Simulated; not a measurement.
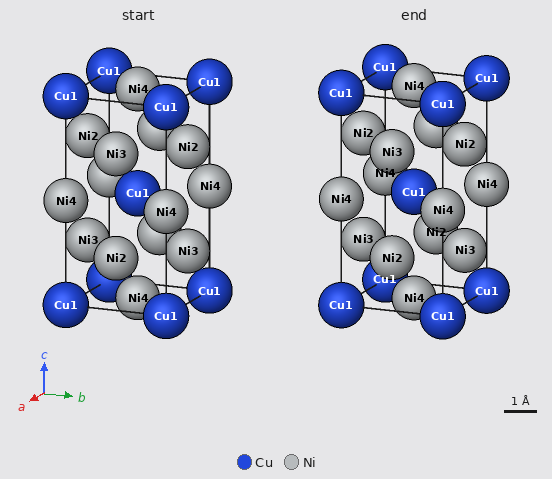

The structure of solid CuNi$_{3}$ (set up in I4/mmm) before (left) and after (right) a relaxation, at one scale.

Style: spheres-only. Shown: the conventional cell (2 times the calculation's cell), slightly off an axis. Lengths and directions refer to the drawn axes.

Case: ferromagnetic.

These are results of DFT PBE, scalar-relativistic, plane waves, PAW, not measurements. (plane-wave cutoff 420 eV; k-point mesh 16 × 16 × 16; occupations gaussian; smearing width 0.1 eV; collinear spin; cell and atoms relaxed; force threshold 0.01 eV/Å; at most 60 steps)

Question: What changed between the two?

Answer: The run was cut off at its time limit before it had confirmed the relaxation, so the last structure need not be the relaxed one. Over 4 geometry steps the energy falls by 9.6 meV per atom. All forces vanish by symmetry, so only the cell relaxes. Pressure: 7.72 GPa at the start and 0.01 GPa at the end. No atom moves by more than 0.005 Å relative to the cell. The drawn cell changes as follows: a = b 3.512 → 3.550 Å (+1.1 %), c 6.938 → 7.057 Å (+1.7 %); the volume changes by +3.9 %. Near-neighbour distances that change, for instance: Cu1–Ni2 2.468 → 2.503 Å, Ni2–Ni4 2.468 → 2.503 Å, Cu1–Ni4 2.484 → 2.510 Å, Ni2–Ni3 2.484 → 2.510 Å. The space group stays I4/mmm (No. 139). Cost: 8.5 min on 1 thread of Arm Neoverse V2 (shared host), peak memory 1.2 GiB.
